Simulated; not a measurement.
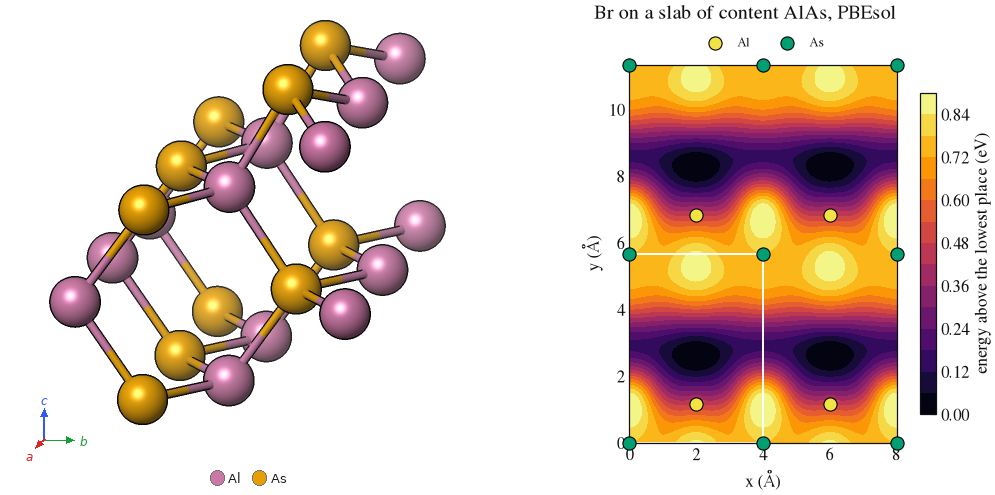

The picture above shows the energy of the adatom over the surface cell, seen from above for Br on a slab of content AlAs. The map is interpolated from a 4×4 grid and repeated; circles mark the atoms within 1 Å of the top, the white lines the surface cell, whose origin is the highest atom. The clean slab (repeated in the plane, vacuum cut away) is drawn beside the plot.

Structure:
```xyz
8
Lattice="4.0125 0.0000 0.0000 0.0000 5.6746 0.0000 0.0000 0.0000 23.0188" Properties=species:S:1:pos:R:3 pbc="T T T"
Al    2.0063    2.8373    8.4999
As    0.0000    1.4186    8.4999
Al    0.0000    0.0000   10.5062
As    2.0063    4.2560   10.5062
Al    2.0063    2.8509   12.6030
As    0.0000    1.4463   12.5192
Al    0.0000   -0.4221   14.0336
As    2.0063    4.0813   14.7263
```

Calculation: energy and height of an adatom over a grid of places on the top face of the given rigid slab, only its height relaxed, places count in fractions of the surface's own cell from its highest atom, energies count from the lowest place, plane waves with PAW datasets, Γ-centred k mesh. Level: PBEsol, collinear spin.

- wave cutoff: 420 eV
- k mesh: 7×5×1
- occupations: Gaussian
- smearing width: 0.05 eV
- boundary: dipole corrected
- surface cell: (1, 1)

Q: Where does the adatom sit lowest, and where highest?

A: The lowest grid place is (0.5, 0.5) in fractions of the surface cell, with the adatom 1.09 Å high; the highest is (0, 0.25), 0.87 eV above it, at a height of 2.14 Å.

Q: How does the place on top of the highest atom compare?

A: On top of the highest surface atom it lies 0.78 eV above the lowest place.

Limits of the calculation: bands overlap; odd k mesh can miss points on the zone edge; starting moments lost; xc potential rough in thin density.

Time and hardware: 13 timed runs behind this (PBEsol relaxation; inputs of 8 to 9 atoms) took 21 s to 2.9 min of wall time each (median 84 s), on 4 threads of Intel Xeon 6975P-C (Granite Rapids). Launch command: `dft run input.yaml --threads 4 --pin off --max-ram 10240MiB --backend cpu --events-out ev --progress --plain --runs-dir out`. The hosts were shared with other jobs. The program was a development build.
